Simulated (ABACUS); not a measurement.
**CeTe: 7 runs along one coordinate**

System: CeTe (Fm-3m, 2 atoms in the cell).
Method: Kohn-Sham DFT of a periodic cell, PBE, PseudoDojo NC SR 0.4.1 PBE standard, lanthanides 3+ (f in core), spin-polarised (ABACUS 3.10.1).

The 7 runs differ only in the geometry, by an even scaling of the cell at fixed fractional positions. The structure derives from an entry of the Crystallography Open Database.

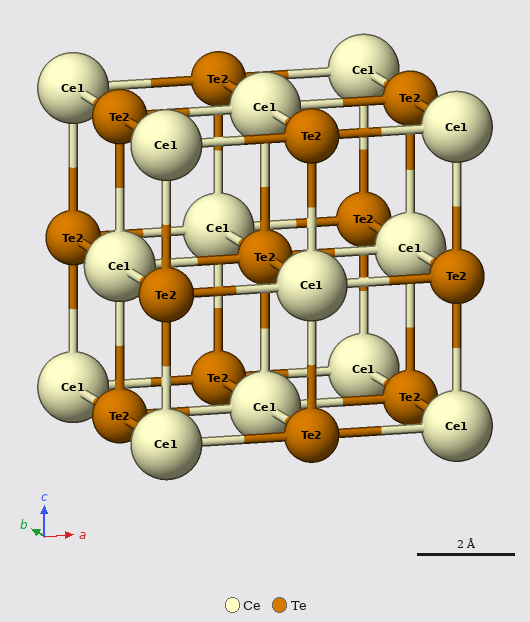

Figure 1. The structure of run 4 (ball-and-stick view of the cell 4 times as large as that of the calculation, set on its symmetry axes, seen slightly off an axis; atoms are numbered from 1 in the order of the input).

## The input of run 4
```
INPUT_PARAMETERS
suffix              CeTe
calculation         scf
basis_type          pw
pseudo_dir          ./
symmetry            1
dft_functional      pbe
ecutwfc             83
pseudo_rcut         10
nspin               2
nbands              18
ks_solver           dav
smearing_method     fd
smearing_sigma      0.00367493
scf_thr             1e-08
scf_nmax            100
mixing_type         broyden
mixing_beta         0.4
cal_force           1
cal_stress          1
kpar                4
```

## File STRU of run 4
```
ATOMIC_SPECIES
Ce 140.1160 Ce.upf
Te 127.6000 Te.upf

LATTICE_CONSTANT
1.8897261246

LATTICE_VECTORS
0.0000000000 3.1730000000 3.1730000000
3.1730000000 0.0000000000 3.1730000000
3.1730000000 3.1730000000 0.0000000000

ATOMIC_POSITIONS
Direct

Ce
0.0
1
0.0000000000 0.0000000000 0.0000000000 1 1 1 mag 0

Te
0.0
1
0.5000000000 0.5000000000 0.5000000000 1 1 1 mag 0
```

## File KPT of run 4
```
K_POINTS
0
Gamma
7 7 7 0 0 0
```

Command:
```bash
OMP_NUM_THREADS=1 mpirun -np 4 abacus > log
```

Run 3 differs from it as follows:
```diff
-0.0000000000 3.1730000000 3.1730000000
-3.1730000000 0.0000000000 3.1730000000
-3.1730000000 3.1730000000 0.0000000000
+0.0000000000 3.1517040563 3.1517040563
+3.1517040563 0.0000000000 3.1517040563
+3.1517040563 3.1517040563 0.0000000000
```

## Results, with one run withheld

| run | volume per atom (Å³) | free energy per atom, from the lowest run given (meV) | pressure (GPa) |
| --- | --- | --- | --- |
| 1 | 30.029 | 91.03 | 8.61 |
| 2 | 30.668 | 60.39 | 6.74 |
| 3 | 31.307 | ? | ? |
| 4 | 31.946 | 19.57 | 3.56 |
| 5 | 32.584 | 8.06 | 2.20 |
| 6 | 33.223 | 1.71 | 0.98 |
| 7 | 33.862 | 0.00 | −0.13 |

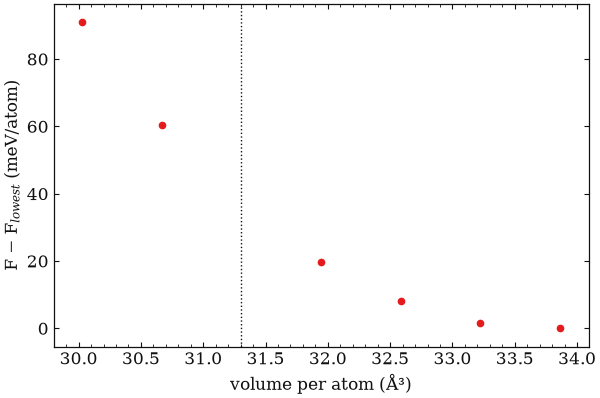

Figure 2. Free energy per atom of the runs given; the dotted line marks run 3.

What should run 3 give?

A cubic polynomial in V^(−2/3) (the Birch–Murnaghan form), fitted to the 6 runs given, misses them by at most 0.01 meV per atom. With x = V^(−2/3) − 0.09920 Å⁻², it reads F = 18.249 + 10408 x + 1.4927e+06 x² + 3.0994e+06 x³ (meV per atom). At run 3 it gives 36.80 meV per atom, and the run itself gives 36.80. The slope of the fit gives a pressure −dF/dV of 5.09 GPa there, and the run prints 5.07 GPa. The fit has its minimum at 33.791 Å³ per atom, where V d²F/dV² gives 56.3 GPa: the bulk modulus at this level, since symmetry fixes the shape and the positions.

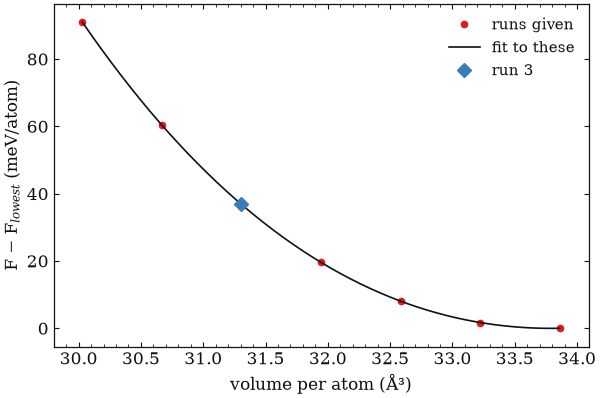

Figure 3. The fit and the withheld run.

## Some lines of the output (run 3)
```
[...]
 E_Fermi        0.9253422572         12.5899272983
 E_Fermi        0.9258440355         12.5967543428
 E_Fermi        0.9259098950         12.5976504062
 E_Fermi        0.9266249262         12.6073789045
 E_Fermi        0.9270693137         12.6134251079
 E_Fermi        0.9276491031         12.6213135471
 E_Fermi        0.9275787981         12.6203569980
 E_Fermi        0.9275728319         12.6202758236
 E_KS(sigma->0) -281.3947929513      -3828.5725716673
 E_Fermi        0.9275850303         12.6204417916
 final etot is -3828.5772005 eV
 EFERMI = 12.620441792 eV
 TOTAL-PRESSURE: 50.653310 KBAR
 !FINAL_ETOT_IS -3828.5772005464928043 eV
```

Notes: Points of doubt noted for this run: f electrons in core.

Cost: 7 timed runs behind this (PBE equation of state; inputs of 2 atoms) took 20 to 39 s of wall time each (median 26 s), on 4 MPI ranks of Intel Xeon Platinum 8488C (Sapphire Rapids). The hosts were shared with other jobs.
